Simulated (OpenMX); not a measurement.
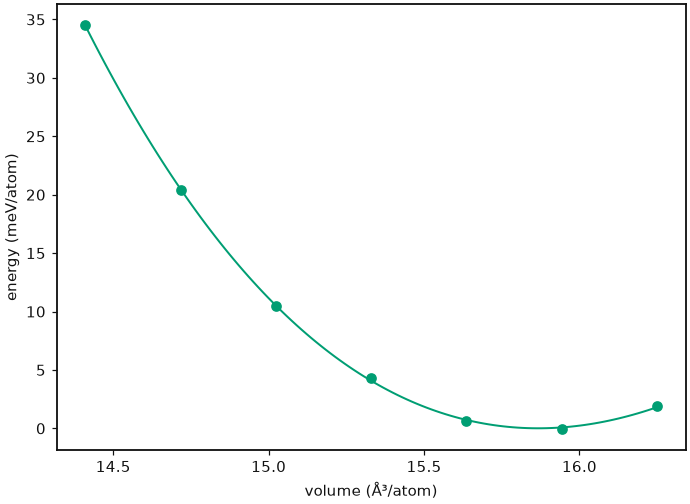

Calculation (OpenMX 3.8.5): DFT in numerical atomic orbitals with pseudopotentials, no spin polarisation; energies at scaled volumes of the given cell, shape and fractions fixed, counted from the fit's minimum, third-order Birch-Murnaghan fit. Level: PBE.

k mesh 11×11×7; occupations Fermi–Dirac; smearing width 0.05 eV; potentials OpenMX 2013 PBE set; program settings basis standard, basis files Zn Zn6.0H-s3p2d1, grid cutoff 3537.48 eV, grid points 21-21-48.

Cell as given: a = 2.670 Å, b = 2.670 Å, c = 4.966 Å, α = 90.00°, β = 90.00°, γ = 120.00°; 2 atoms.

**Figure.** Energy against volume for Zn, space group P6_3/mmc (No. 194).

A third-order Birch–Murnaghan fit gives V0 = 15.87 Å³/atom, B0 = 66.2 GPa and B′ = 5.9. The energy is 34.55 meV/atom at volume 14.41 Å³/atom and 1.89 meV/atom at 16.25 Å³/atom; the lowest computed point is at volume 15.94 Å³/atom (−0.09 meV/atom).

Caveats: one d function on a transition metal; shape and atomic fractions are frozen while scaling, which makes layered, chain and framework solids too stiff.

Run times: 7 of the runs behind this (PBE single point; inputs of 2 atoms) took 30 to 34 s of wall time each (median 32 s), on one thread of Arm Neoverse V1. Launch command: `openmx Zn.dat -nt 1 > Zn.std`. The hosts were shared with other jobs, which can slow a run.
